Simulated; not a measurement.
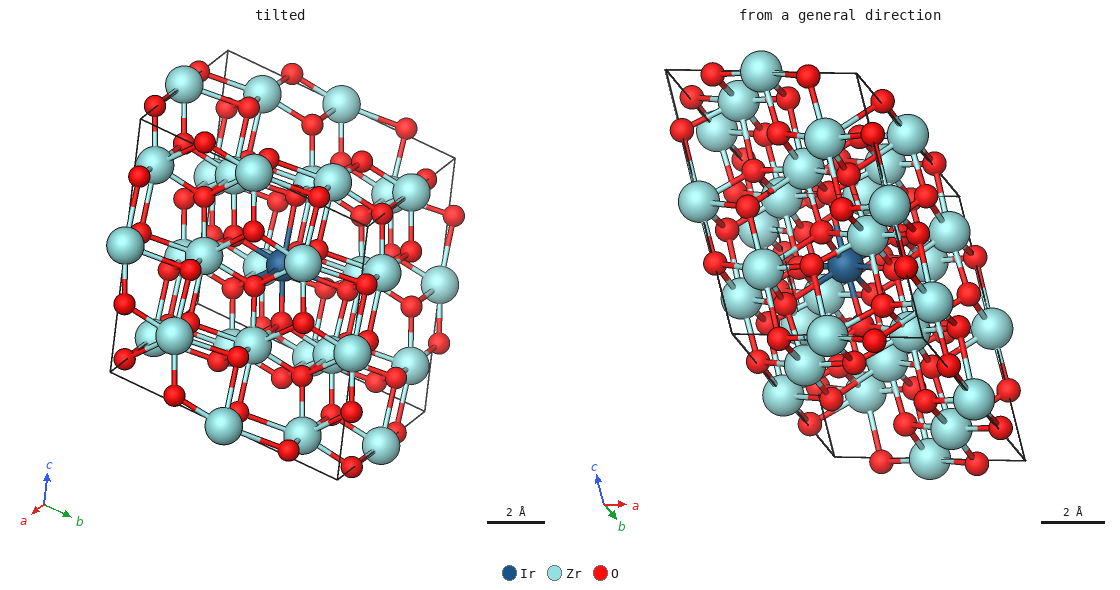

The figure gives a ball-and-stick picture of the atoms, viewed slightly off an axis and from a general direction. The outline marks the supercell. The host is ZrO$_{2}$, in a cell of 48 sites, and the cell is neutral.

Q: How does this supercell depart from the perfect host?

A: Iridium on a zirconium site (a substitutional impurity). It is bonded to eight O in a distorted cubic arrangement at about 2.0 to 2.5 Å. Some metal-metal contacts may not be counted.

Electronic-structure method: DFT PBE, scalar-relativistic, plane waves, PAW. Parameters: plane waves to 420 eV, a 2×2×2 grid in reciprocal space, Gaussian smearing of 0.01 eV, collinear spins.

Q: Does the defect carry a magnetic moment?

A: Yes, a net moment of 1.0 μB per cell in this solution.

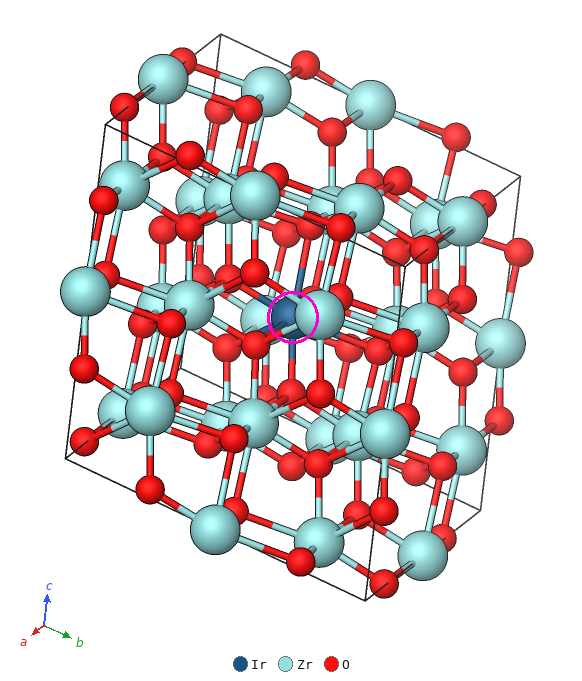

The same cell with a ring at the defect's site.

The atoms were relaxed in the host's cell with the program, DFT PBE, scalar-relativistic, plane waves, PAW.

A run of the PBE relaxation behind this (48 atoms in its input) took 33 s of wall time on 4 threads of AMD EPYC 9R45 (Zen 5), with a peak memory of 3 GiB. The machine was shared, so the time is rough. The program was a development build.
